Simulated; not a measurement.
# Calculations on TiRh

Part 1: Relaxation

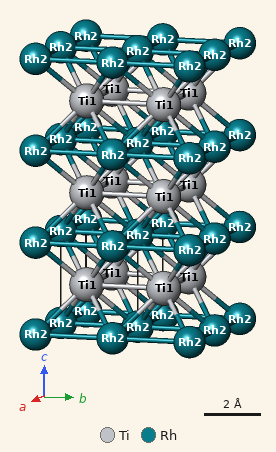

This is the input geometry for a relaxation of solid TiRh (set up in P4/mmm). A ball-and-stick model of the cell of the calculation, repeated 2 × 2 × 3 with one cell outlined, seen slightly off an axis.

Case: relaxed at 3 GPa.

Level of theory: DFT PBE, scalar-relativistic, plane waves, PAW.

Input file:
```yaml
crystal:
  lattice:
    - [2.9380816014, 0.0, 0.0]
    - [0.0, 2.9380816014, 0.0]
    - [0.0, 0.0, 3.3745205885]
  atoms:
    - { symbol: Ti, position: [0.5, 0.5, 0.5] }
    - { symbol: Rh, position: [0.0, 0.0, 0.0] }
basis:
  ecutwfc: 420
kpoints:
  mp_grid: { grid: [14, 14, 12] }
hamiltonian:
  xc: pbe
scf:
  occupations: { method: gaussian, width: 0.1 }
output:
  forces: true
  stress: true
  eigenvalues: true
relax:
  adjacent_minimum: "off"
  f_tol: 0.008
  max_steps: 50
  cell: { stress_tol: 0.08, p_target: 3.0 }
```

Q: Where does the relaxation end?

A: No atom moves by more than 0.005 Å relative to the cell. The drawn cell changes as follows: a = b 2.938 → 2.951 Å (+0.4 %), c 3.375 → 3.391 Å (+0.5 %); the volume changes by +1.3 %. Some distances before and after: Rh2–Rh2 2.938 → 2.951 Å, Ti1–Ti1 2.938 → 2.951 Å, Ti1–Rh2 2.676 → 2.688 Å. The space group stays P4/mmm (No. 123). After 2 accepted moves (3 points after the start) the energy has fallen by 5.2 meV per atom. With the target pressure of 3 GPa, the enthalpy E + pV changes by −1.6 meV per atom. All forces vanish by symmetry, so only the cell relaxes. The pressure goes from 5.72 to 2.95 GPa. At 1 point the geometry stayed and the basis and grid were re-selected for the new cell (energy shift of 0.1 meV per atom at most each time). The run took roughly 30 core-seconds on a shared host.

Part 2: Relaxation

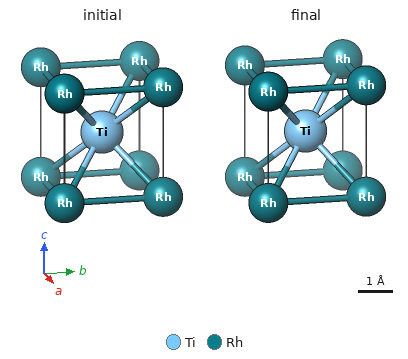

The structure of a crystal of TiRh (set up in P4/mmm) before (left) and after (right) a relaxation, at one scale.

Style: ball-and-stick. Shown: the cell of the calculation, slightly off an axis.

Method: DFT PBE, scalar-relativistic, plane waves, PAW.

Input file:
```yaml
crystal:
  lattice:
    - [2.988, 0.0, 0.0]
    - [0.0, 2.988, 0.0]
    - [0.0, 0.0, 3.35]
  atoms:
    - { symbol: Ti, position: [0.5, 0.5, 0.5] }
    - { symbol: Rh, position: [0.0, 0.0, 0.0] }
basis:
  ecutwfc: 420
kpoints:
  mp_grid: { grid: [14, 14, 12] }
hamiltonian:
  xc: pbe
scf:
  occupations: { method: gaussian, width: 0.1 }
output:
  forces: true
  stress: true
  eigenvalues: true
relax:
  adjacent_minimum: "off"
  f_tol: 0.005
  max_steps: 80
  cell: { stress_tol: 0.05 }
```

**Describe what moved and what it gained.**

No atom moves by more than 0.005 Å relative to the cell. The drawn cell changes as follows: a = b 2.988 → 2.966 Å (−0.7 %), c 3.350 → 3.407 Å (+1.7 %); the volume changes by +0.2 %. Some distances before and after: Rh2–Rh2 2.988 → 2.966 Å, Ti1–Ti1 2.988 → 2.966 Å, Ti1–Rh2 2.696 → 2.702 Å. The space group stays P4/mmm (No. 123). After 3 accepted moves (4 points after the start) the energy has fallen by 3.0 meV per cell of the calculation. All forces vanish by symmetry, so only the cell relaxes. Pressure: 0.48 GPa at the start and −0.01 GPa at the end. At 1 point the geometry stayed and the basis and grid were re-selected for the new cell (energy shift of less than 0.05 meV per cell of the calculation at most each time).

Part 3: Series

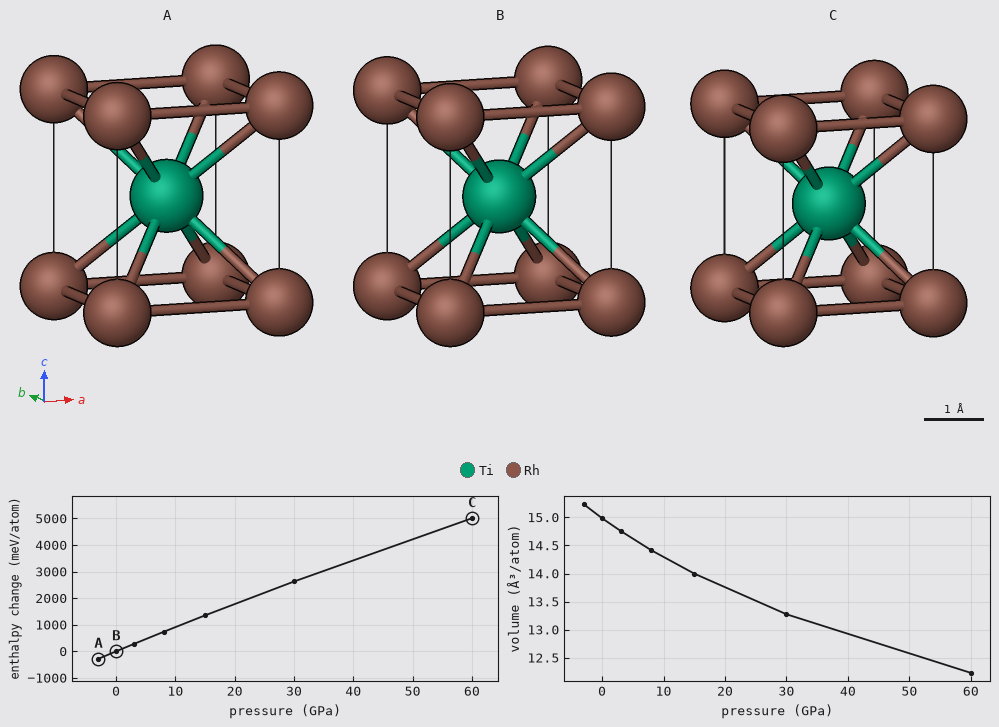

Members of a series of calculations on a crystal of TiRh (set up in P4/mmm), marked on the first curve. Style: ball-and-stick. Shown: the cell of the calculation, slightly off an axis.

Computed with an electronic-structure code, DFT PBE, scalar-relativistic, plane waves, PAW. Settings: plane-wave cutoff 420 eV; occupations gaussian; smearing width 0.1 eV; no spin polarisation. The k-mesh is chosen for each cell (14×14×12, 16×16×14).

Question: How does the crystal respond to pressure?

Answer: The structure is relaxed at several pressures. A (pressure −3.0 GPa): enthalpy change −283 meV/atom, volume 15.23 Å³ per atom. B (pressure 0.0 GPa): enthalpy change 0.0 meV/atom, volume 14.98 Å³ per atom. C (pressure 60.0 GPa): enthalpy change 5009 meV/atom, volume 12.23 Å³ per atom. The rest compares A with C. The volume changes by −19.7 %, with a = b 2.982 → 2.762 Å (−7.4 %), c 3.426 → 3.206 Å (−6.4 %). Among the bonded contacts that change: Ti–Ti 2.982 → 2.762 Å, Rh–Rh 2.982 → 2.762 Å, Rh–Ti 2.717 → 2.527 Å.

Hardware for the timed runs behind this: one thread of Arm Neoverse V2 (where recorded). Some machines were shared with other jobs. The program was a development build.
